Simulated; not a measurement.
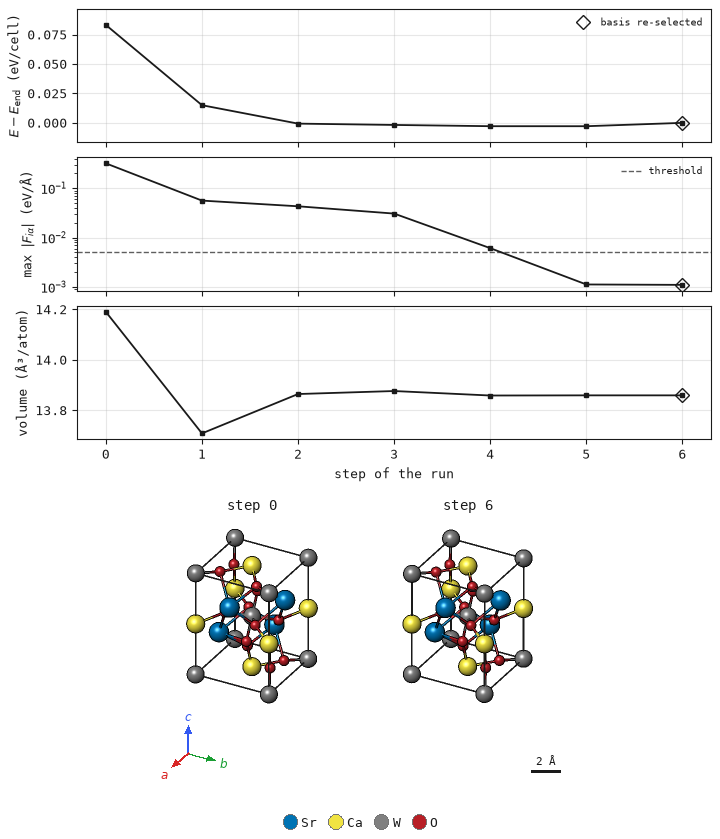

First and last geometry of a relaxation of solid Sr2CaWO6 (built on the database structure type), with the history of the run. The picture is a ball-and-stick view of the reduced cell, seen from a free direction. Lengths and directions refer to the drawn axes.

The calculation used DFT, r2SCAN, plane waves, PAW.

Input file:
```yaml
crystal:
  lattice:
    - [5.7954605254, 0.0, -0.0038520461]
    - [0.0, 5.9319738543, 0.0]
    - [-5.7644385085, 0.0, 8.2591702054]
  atoms:
    - { symbol: Sr, position: [0.2416586334, 0.9558395802, 0.7517982701] }
    - { symbol: Sr, position: [0.2416586334, 0.5441604198, 0.2517982701] }
    - { symbol: Sr, position: [0.7583413666, 0.0441604198, 0.2482017299] }
    - { symbol: Sr, position: [0.7583413666, 0.4558395802, 0.7482017299] }
    - { symbol: Ca, position: [0.5, 0.5, 0.0] }
    - { symbol: Ca, position: [0.5, 0.0, 0.5] }
    - { symbol: W, position: [0.0, 0.5, 0.5] }
    - { symbol: W, position: [0.0, 0.0, 0.0] }
    - { symbol: O, position: [0.6885466496, 0.4704060017, 0.2736875837] }
    - { symbol: O, position: [0.6885466496, 0.0295939983, 0.7736875837] }
    - { symbol: O, position: [0.3114533504, 0.5295939983, 0.7263124163] }
    - { symbol: O, position: [0.3114533504, 0.9704060017, 0.2263124163] }
    - { symbol: O, position: [0.7717209682, 0.6866663456, 0.5407258718] }
    - { symbol: O, position: [0.7717209682, 0.8133336544, 0.0407258718] }
    - { symbol: O, position: [0.2282790318, 0.3133336544, 0.4592741282] }
    - { symbol: O, position: [0.2282790318, 0.1866663456, 0.9592741282] }
    - { symbol: O, position: [0.8675560735, 0.232508192, 0.5498604604] }
    - { symbol: O, position: [0.8675560735, 0.267491808, 0.0498604604] }
    - { symbol: O, position: [0.1324439265, 0.767491808, 0.4501395396] }
    - { symbol: O, position: [0.1324439265, 0.732508192, 0.9501395396] }
kpoints:
  mp_grid: { grid: [6, 4, 4] }
hamiltonian:
  xc: r2scan
scf:
  occupations: { method: fermi_dirac, width: 0.02 }
relax:
  f_tol: 0.005
  cell: {}
output:
  write_density: true
  write_potential: true
  elf: true
  volumetric_format: npy
```

### What do the curves and the structures tell?

It converged. The largest moves relative to the cell, 0.022 Å, are those of O9, O10, O11 and O12. O11 goes roughly along [−1 1 0]. By element the largest moves are O 0.022 Å, Sr 0.011 Å. W and Ca stay in place. The volume changes by −2.3 %, with a 5.795 → 5.761 Å (−0.6 %), b 5.932 → 5.874 Å (−1.0 %), c 8.255 → 8.191 Å (−0.8 %). Some distances before and after: Sr1–O19 2.946 → 2.908 Å, Sr1–Ca6 3.618 → 3.589 Å, Sr1–W7 3.411 → 3.385 Å, Ca5–O11 2.318 → 2.292 Å. The space group stays P2_1/c (No. 14). After 5 accepted moves (6 points after the start) the energy has fallen by 83.3 meV per cell of the calculation. Largest force component: 0.32 eV/Å at the start, 0.0011 eV/Å at the end. Pressure: −3.70 GPa at the start and 0.01 GPa at the end. The SCF was repeated once at an unchanged geometry on a basis and grid sized afresh for the cell, which shifted the energy by 2.9 meV per cell of the calculation at most.

Time and hardware: the r2SCAN relaxation behind this (20 atoms in its input) needed 25 s (wall time) on one NVIDIA H100 GPU, with 2 threads of AMD EPYC 7R13 (Zen 3). The host was shared with other jobs. The program was a development build.
